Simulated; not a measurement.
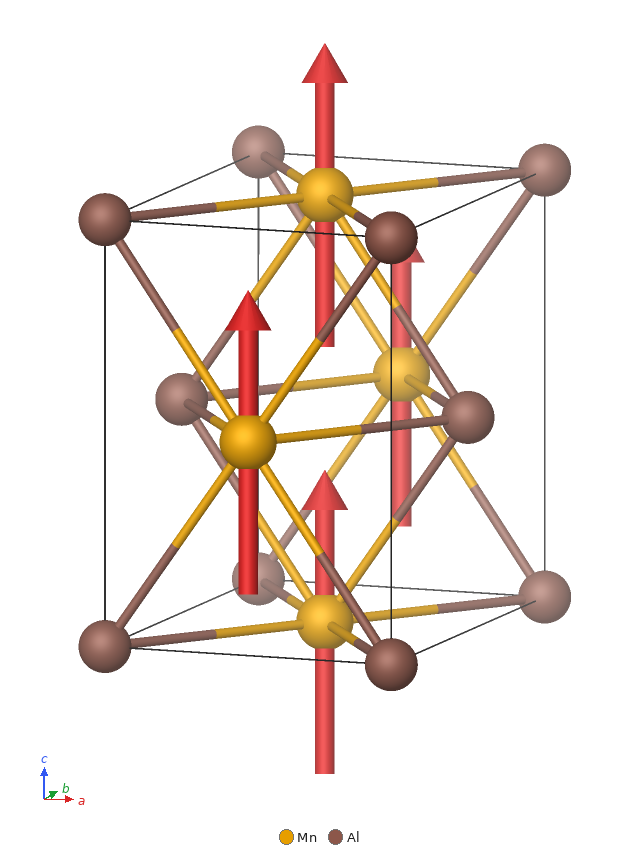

A ball-and-stick rendering, viewed slightly off an axis. The wireframe shows the simulation cell. Arrows are the site magnetic moments above 0.25 μB; longer means larger, and red and blue are up and down (without spin-orbit coupling the axis itself is arbitrary).

This is the state reached for MnAl. All computed values are from DFT PBE, scalar-relativistic, plane waves, PAW. Settings: a basis cut at 420 eV, a 12×8×8 grid in reciprocal space, Gaussian smearing of 0.15 eV, collinear spins.

Question: Characterise the magnetic order.

Answer: Ferromagnetic (within this cell). Site moments: 2 Mn +1.8 μB. The net spin moment of the whole cell is 3.8 μB.

The structure comes from a structure listed in the Materials Project. Earlier steps of the study may have refined or changed the cell and positions. A calculation with the program used it as input.

Timing: the PBE single point behind this (4 atoms in its input) needed 11 s (wall time) on one thread of Intel Xeon 6975P-C (Granite Rapids), with a peak memory of 0.54 GiB. The host was shared with other jobs. The program was a development build.
